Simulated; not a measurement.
System: TiAl, space group P-6m2 (No. 187).

Starting cell:
```xyz
2
Lattice="2.8478 0.0000 0.0000 -1.4239 2.4663 0.0000 0.0000 0.0000 4.6199" Properties=species:S:1:pos:R:3 pbc="T T T"
Ti    0.0000    0.0000    0.0000
Al    0.0000    1.6442    2.3100
```

How it was computed, with an electronic-structure code: biaxial strain in the xy plane and strain along z of a crystal, fractional coordinates fixed, by plane-wave density functional theory with PAW datasets, free energies less that of the undisturbed cell. Level: PBEsol, no spin polarisation.

```
       setting                   value
   wave cutoff                  420 eV
        k mesh                24×24×14
   occupations                Gaussian
smearing width                 0.15 eV
       k shift  (0, 0, 0) (mesh steps)
         start                 relaxed
```

What does the calculation give for the map of the energy change over strain zz and strain xx = yy? The grid: strain zz −0.08, −0.04, 0, 0.04, 0.08 ; strain xx = yy −0.08, −0.04, 0, 0.04, 0.08.

At the origin the energy is lower than all eight neighbouring grid points, so a minimum lies at or close to the given structure. The energy change is least, 0 meV/atom, at strain zz of 0 and strain xx = yy of 0, and largest, 410 meV/atom, at strain zz of −0.08 and strain xx = yy of −0.08. Near the origin the softest direction lies along strain zz, turned by about 23° so that strain xx = yy takes the opposite sign; the curvature across the valley is 3.1 times that along it.

Energy change (meV/atom); rows strain xx = yy, columns strain zz:
```
       -0.08  -0.04    0  0.04  0.08
-0.08    410    273  203   185   207
-0.04    194     92   45    45    81
    0     87     20    0    18    67
 0.04     66     30   35    73   136
 0.08    112    103  130   185   262
```

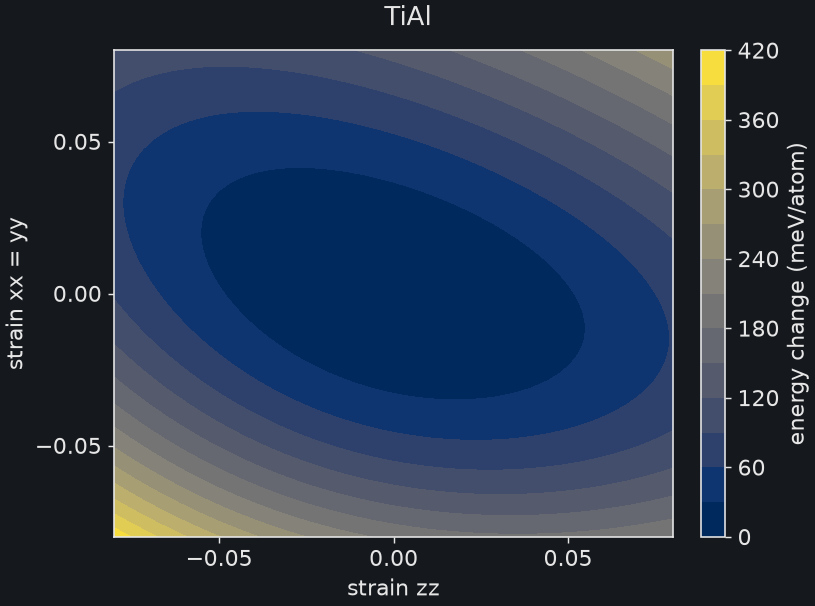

Timing: 25 of the runs behind this (PBEsol single point; inputs of 2 atoms) took 3.3 to 13 s of wall time each (median 4.2 s), on 1 to 2 threads of Arm Neoverse V2 or Intel Xeon 6975P-C (Granite Rapids). Launch command of the longest: `dft run input.yaml --threads 1 --pin off --max-ram 2560MiB --backend cpu --events-out ev --progress --plain --runs-dir out`. The hosts were shared with other jobs. The program was a development build.
